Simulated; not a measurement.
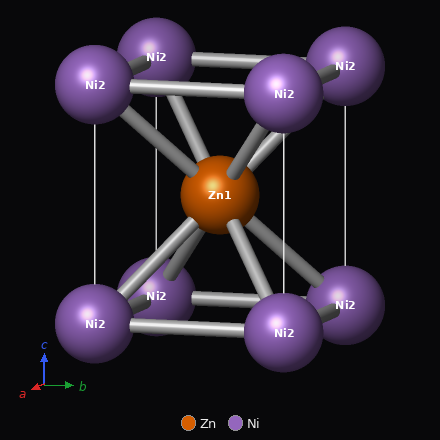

The system is ZnNi (P4/mmm, No. 123; 2 atoms in the cell); the picture shows the reference structure. 
- The energy is mapped over volume and the cell's shape.
- Coordinates scanned: (1) volume per atom; (2) c/a of the conventional cell.
- Nothing is relaxed (symmetry fixes all fractional coordinates).
- The scan uses a 7 × 7 grid.
- Points are written as (first, second).
- Energies: meV/atom, counted from the lowest grid point.
- The runs have no spin polarisation; a magnetic state may lie lower.
- Level of theory: DFT PBE, scalar-relativistic, plane waves, PAW. Settings: cutoff 520 eV, k-mesh 18×18×16 in the order of the run's cell vectors, gaussian smearing 0.15 eV, no spin polarisation.

Its coordinates:

```
CELL_PARAMETERS angstrom
1.90324 -1.91469 0.21045
1.90324 1.91469 0.21045
-0.36180 0.00000 3.27225
ATOMIC_POSITIONS crystal
Zn 0.50000 0.50000 0.50000
Ni 0.00000 0.00000 0.00000
```

Range: volume per atom from 10.62 to 13.52 Å³; c/a of the conventional cell from 1.122 to 1.317.

### What landscape does the calculation give?

The lowest grid point is at (12.07 Å³, 1.216). It is the only kind of minimum in the scanned range. The highest grid point, (10.62 Å³, 1.317), lies 113 meV/atom above the lowest.

```tsv
c/a of the conventional cell ↓, volume per atom →	10.62	11.11	11.59	12.07	12.55	13.04	13.52
1.317	113	51	18	8	16	37	70
1.282	108	46	14	4	11	33	67
1.249	105	43	11	1	9	31	64
1.216	103	42	10	0	8	30	64
1.184	103	42	10	0	9	31	64
1.153	105	44	12	2	10	33	66
1.122	108	47	14	5	13	35	68
```

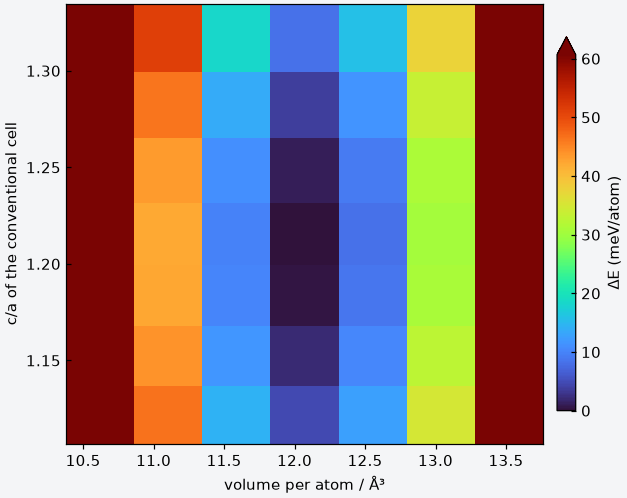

The picture shows one coloured cell a grid point, one colour for all values above the top of the scale.

Time for the 49 points that were run: 13 min on 2 threads of Intel(R) Xeon(R) Platinum 8488C (Sapphire Rapids), on a shared host.
